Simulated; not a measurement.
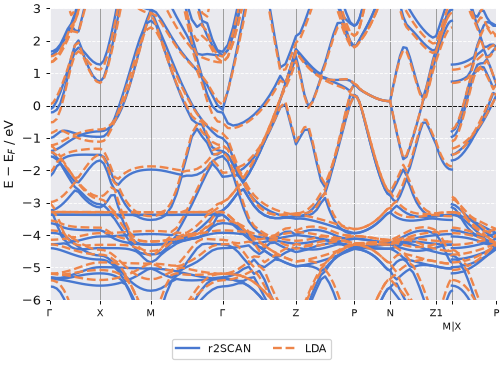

Band structures of CuAl$_{2}$, space group I4/mcm (No. 140), 6 atoms in the primitive cell (a = 6.067 Å, c = 4.877 Å (tetragonal axes)), by two methods on the same cell. Each is counted from its own Fermi level.

Q: How do the methods compare?

A: Both give a metal. Levels within 1 eV of the Fermi level in either run differ by 0.07 eV on average and by 0.31 eV at most (between Γ and X). Filled levels 1 to 5 eV under it lie 0.12 eV deeper on average in r2SCAN than in LDA.

Settings. r2SCAN: built-in PAW, no spin polarisation, no spin-orbit coupling, 7×7×7 k mesh, 500 eV cutoff, Fermi-Dirac smearing of 0.05 eV. LDA: built-in PAW, no spin polarisation, no spin-orbit coupling, 7×7×7 k mesh, 420 eV cutoff, Fermi-Dirac smearing of 0.05 eV.

In reduced coordinates of the cell that was run, X is (0, 0, 0.5), M is (−0.5, 0.5, 0.5), Z is (0.412, 0.412, −0.412), P is (0.25, 0.25, 0.25), N is (0, 0.5, 0) and Z1 is (−0.412, 0.588, 0.412). Bands are joined in order of energy. The cell is at −6 GPa in LDA and −4 GPa in r2SCAN. The PAW data sets were made with another functional.

Wall time of the runs with 6 atoms in the input: LDA band structure, 15 s; r2SCAN band structure, 22 s. They ran on 2 threads of Arm Neoverse V1. This isn't a like-for-like benchmark. The hosts were shared, so the times are rough. The program was a development build.
